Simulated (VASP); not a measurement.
## TiAl3: 7 runs along one coordinate

System: TiAl3 (4 atoms in the cell).
Method: Kohn-Sham DFT of a periodic cell, PBEsol, VASP PAW PBE potentials, recommended, no spin polarisation (VASP 6.6.1).

The 7 runs differ only in the geometry, by an even scaling of the cell at fixed fractional positions. The structure derives from a Materials Project entry.

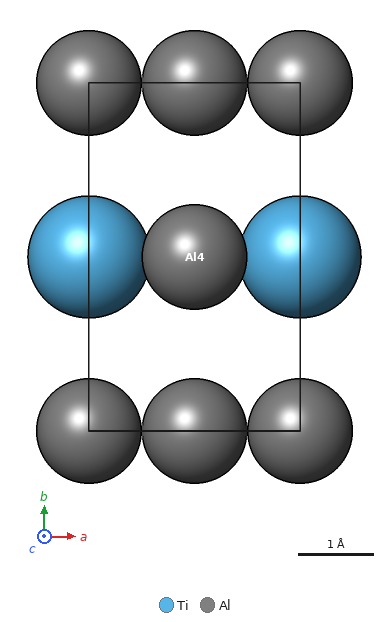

Figure 1. The structure of run 4 (spheres-only view of the cell of the calculation, along the c axis; atoms are numbered from 1 in the order of the input). An atom can appear more than once, as a periodic image.

### INCAR of run 4
```
SYSTEM = TiAl3
ALGO = Normal ; EDIFF = 1E-7
ENCUT = 520 ; GGA = PS
ISIF = 2 ; ISMEAR = -1
LASPH = .True. ; LCHARG = .False.
LREAL = .False. ; LWAVE = .False.
NBANDS = 18 ; NELM = 80
PREC = Accurate ; SIGMA = 0.05
```

### KPOINTS of run 4
```
k-points
0
Gamma
  9 6 6
  0 0 0
```

### POSCAR of run 4
```
TiAl3
1.0
    2.8396770000      0.0000000000      0.0000000000
    0.0000000000      4.6812640000      0.0000000000
    0.0000000000      0.0000000000      4.9007420000
Ti Al
1 3
Direct
    0.0000000000      0.5000000000      0.1659160000
    0.0000000000      0.0000000000      0.8359000000
    0.5000000000      0.0000000000      0.3309120000
    0.5000000000      0.5000000000      0.6672710000
```

Command:
```bash
cat potpaw_PBE.64/Ti_sv/POTCAR potpaw_PBE.64/Al/POTCAR > POTCAR
mpirun -np 1 vasp_std > vasp.out
```

Lattice vectors (Å) and fractional positions of run 4:
```
   2.839677    0.000000    0.000000
   0.000000    4.681264    0.000000
   0.000000    0.000000    4.900742
Ti  0.000000  0.500000  0.165916
Al  0.000000  0.000000  0.835900
Al  0.500000  0.000000  0.330912
Al  0.500000  0.500000  0.667271
```

Run 3 differs from it as follows:
```diff
-    2.8396770000      0.0000000000      0.0000000000
-    0.0000000000      4.6812640000      0.0000000000
-    0.0000000000      0.0000000000      4.9007420000
+    2.8206181908      0.0000000000      0.0000000000
+    0.0000000000      4.6498451741      0.0000000000
+    0.0000000000      0.0000000000      4.8678501230
```

### Results, with one run withheld

```tsv
run	volume per atom (Å³)	free energy per atom, from the lowest run given (meV)	pressure (GPa)
1	15.310	6.31	4.33
2	15.635	0.00	1.87
3	15.961	?	?
4	16.287	1.16	−2.34
5	16.612	7.74	−4.14
6	16.938	17.78	−5.75
7	17.264	30.94	−7.21
```

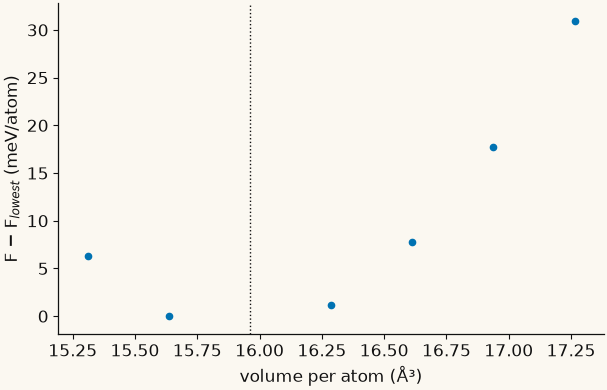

Figure 2. Free energy per atom of the runs given; the dotted line marks run 3.

What should run 3 give?

A cubic polynomial in V^(−2/3) (the Birch–Murnaghan form), fitted to the 6 runs given, misses them by at most 0.01 meV per atom. With x = V^(−2/3) − 0.15545 Å⁻², it reads F = 1.6046 − 2449.7 x + 4.6481e+05 x² + 3.7224e+05 x³ (meV per atom). At run 3 it gives −1.57 meV per atom, and the run itself gives −1.56. The slope of the fit gives a pressure −dF/dV of −0.33 GPa there, and the run prints −0.35 GPa. The fit has its minimum at 15.911 Å³ per atom, where V d²F/dV² gives 105 GPa. Cell shape and fractional positions are held, so this is the stiffness under even scaling; the relaxed bulk modulus wasn't computed.

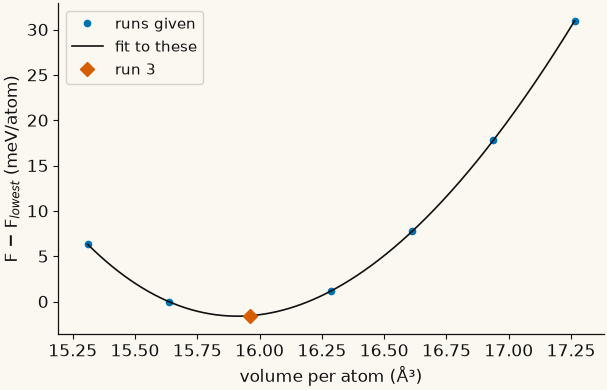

Figure 3. The fit and the withheld run.

### OSZICAR and lines of OUTCAR (run 3)
```
N       E                     dE             d eps       ncg     rms          rms(c)
DAV:   1     0.130985108630E+03    0.13099E+03   -0.94994E+03  2880   0.109E+03
DAV:   2    -0.103561478545E+02   -0.14134E+03   -0.13787E+03  2906   0.295E+02
DAV:   3    -0.226850317655E+02   -0.12329E+02   -0.12152E+02  5072   0.727E+01
DAV:   4    -0.234324541632E+02   -0.74742E+00   -0.74416E+00  3588   0.147E+01
DAV:   5    -0.234622847852E+02   -0.29831E-01   -0.29821E-01  4250   0.299E+00    0.106E+01
DAV:   6    -0.229133609947E+02    0.54892E+00   -0.25961E+01  3856   0.340E+01    0.799E+00
DAV:   7    -0.216942357809E+02    0.12191E+01   -0.10523E+01  3748   0.207E+01    0.310E+00
DAV:   8    -0.216108185736E+02    0.83417E-01   -0.81351E-01  3510   0.740E+00    0.116E+00
DAV:   9    -0.215942947323E+02    0.16524E-01   -0.12477E-01  3500   0.294E+00    0.349E-01
DAV:  10    -0.215941511906E+02    0.14354E-03   -0.53772E-03  3702   0.569E-01    0.130E-01
DAV:  11    -0.215940098706E+02    0.14132E-03   -0.11670E-03  3442   0.274E-01    0.908E-02
DAV:  12    -0.215940256573E+02   -0.15787E-04   -0.11633E-04  3400   0.986E-02    0.993E-03
DAV:  13    -0.215940253772E+02    0.28004E-06   -0.79877E-06  4188   0.228E-02    0.688E-03
DAV:  14    -0.215940252913E+02    0.85880E-07   -0.98321E-07  3370   0.780E-03
   1 F= -.21594025E+02 E0= -.21583160E+02  d E =-.217314E-01
[... from OUTCAR:]
  free energy    TOTEN  =       -21.59402529 eV
  energy without entropy =      -21.57229393  energy(sigma->0) =      -21.58315961
 E-fermi :   8.1877     XC(G=0): -10.7938     alpha+bet :-15.9340
  free  energy   TOTEN  =       -21.5940252913 eV
  energy  without entropy=      -21.5722939284  energy(sigma->0) =      -21.58315961
```

Wall-clock times with 4 atoms in the input: PBEsol single point, 34 s; PBEsol equation of state (6 runs), 31 to 50 s each. They ran on one MPI rank of Intel Xeon 6975P-C (Granite Rapids). This isn't a like-for-like benchmark. The hosts were shared with other jobs.
